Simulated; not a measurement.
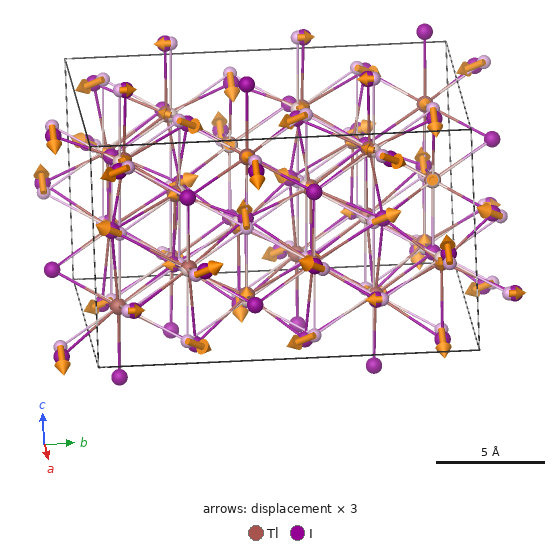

This is a relaxation of a defect cell of composition Tl12I11 (cell charge +1). The starting structure is drawn faded, the final one solid; orange arrows show the displacements, magnified 3 times.

The picture is a ball-and-stick view of the conventional cell (2 times the calculation's cell) (origin shifted), seen from a free direction. Lengths and directions refer to the drawn axes.

Case: I vacancy, atoms relaxed.

Level of theory: DFT PBE+D3(BJ), scalar-relativistic, plane waves, PAW.

Input
```yaml
crystal:
  lattice:
    - [8.3917887666, 4.1958943833, 4.1958943833]
    - [4.1958943833, -4.1958943833, 8.3917887666]
    - [8.3917887666, -4.1958943833, -4.1958943833]
  atoms:
    - { symbol: Tl, position: [0.25, 0.0, 0.25] }
    - { symbol: Tl, position: [0.5, 0.0, 0.5] }
    - { symbol: Tl, position: [0.5833333333, 0.3333333333, 0.25] }
    - { symbol: Tl, position: [0.3333333333, 0.3333333333, 0.0] }
    - { symbol: Tl, position: [0.4166666667, 0.6666666667, 0.75] }
    - { symbol: Tl, position: [0.75, 0.0, 0.75] }
    - { symbol: Tl, position: [0.8333333333, 0.3333333333, 0.5] }
    - { symbol: Tl, position: [0.9166666667, 0.6666666667, 0.25] }
    - { symbol: Tl, position: [0.6666666667, 0.6666666667, 0.0] }
    - { symbol: Tl, position: [1.0, 0.0, 0.0] }
    - { symbol: Tl, position: [0.0833333333, 0.3333333333, 0.75] }
    - { symbol: Tl, position: [0.1666666667, 0.6666666667, 0.5] }
    - { symbol: I, position: [0.625, 0.0, 0.125] }
    - { symbol: I, position: [0.7083333333, 0.3333333333, 0.875] }
    - { symbol: I, position: [0.4583333333, 0.3333333333, 0.625] }
    - { symbol: I, position: [0.5416666667, 0.6666666667, 0.375] }
    - { symbol: I, position: [0.875, 0.0, 0.375] }
    - { symbol: I, position: [0.9583333333, 0.3333333333, 0.125] }
    - { symbol: I, position: [0.0416666667, 0.6666666667, 0.875] }
    - { symbol: I, position: [0.7916666667, 0.6666666667, 0.625] }
    - { symbol: I, position: [0.125, 0.0, 0.625] }
    - { symbol: I, position: [0.2083333333, 0.3333333333, 0.375] }
    - { symbol: I, position: [0.2916666667, 0.6666666667, 0.125] }
total_charge: 1
basis:
  ecutwfc: 420
kpoints:
  mp_grid: { grid: [4, 4, 2] }
hamiltonian:
  xc: pbe
  dispersion: d3bj
scf:
  occupations: { method: gaussian, width: 0.05 }
output:
  forces: true
  stress: true
  eigenvalues: true
relax:
  adjacent_minimum: "off"
  f_tol: 0.02
  max_steps: 50
```

Launched with:
```bash
dft run input.yaml --threads 4 --pin off --max-ram 9216MiB --backend cpu --events-out ev --progress --plain --runs-dir out
```

Question: Atoms of which element are displaced furthest, and by how much?

Answer: Iodine: up to 0.55 Å, against 0.22 Å for thallium.

Question: Describe the change and its energy.

Answer: The energy falls by 0.294 eV per cell of the calculation in 5 accepted moves (6 points after the start). The largest force component goes from 0.13 to 0.014 eV/Å. 1 step only repeated the SCF at the same geometry. The largest moves, 0.55 Å, are those of I13, I15, I18, I20, I21 and I23. I18 goes along [3 2 3]. By element the largest moves are I 0.55 Å, Tl 0.22 Å. The cell stays as it was. Near-neighbour distances that change, for instance: Tl12–I15 3.634 → 4.005 Å, Tl12–I23 3.634 → 3.962 Å, Tl12–I21 3.634 → 3.889 Å, Tl1–I13 3.634 → 3.401 Å. The run took 6.3 min on 4 threads of Arm Neoverse V1, with other jobs on the host, peak memory 4.2 GiB.

Limits of the set-up: the cell is charged, on a uniform background, and energies carry no finite-size correction.
